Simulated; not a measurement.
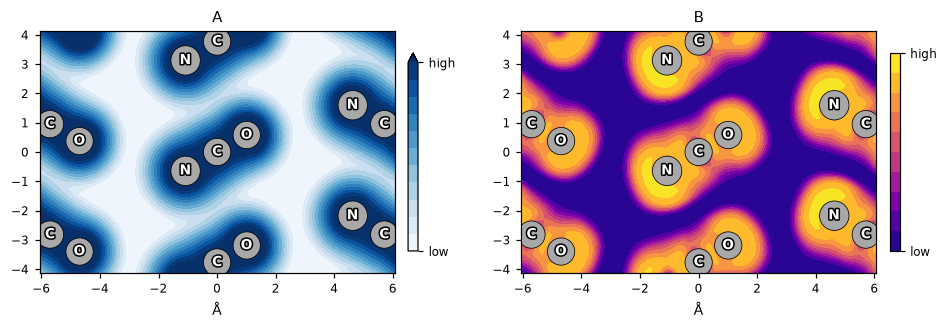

CNO: 2 fields on the (010) plane of the conventional cell, with unlabelled colour scales. Grey discs cover the atomic cores.

Space group Pnma; a cell that goes back to a database of computed crystals (as listed there, or changed since), not necessarily the ambient phase; spin-polarised.

These are results of an electronic-structure code, DFT PBE+D3(BJ), scalar-relativistic, plane waves, PAW, not measurements.

> Match the panels to the quantities (electron localisation function and valence pseudo-density).

Panel A: valence pseudo-density. Panel B: electron localisation function. From the grid: C–O (1.16 Å): ρ at the midpoint is about 3.7 e/Å³; the ELF peaks at about 0.85 between the atoms. C–N (1.25 Å): the density is about 2.9 e/Å³ at the midpoint; the ELF peaks at about 0.90 between the atoms.

Timing: a run of the PBE+D3(BJ) cell relaxation behind this (12 atoms in its input) took 23 min of wall time on 4 threads of Arm Neoverse V1, with a peak memory of 1.4 GiB. The host was shared, and the program was a development build.
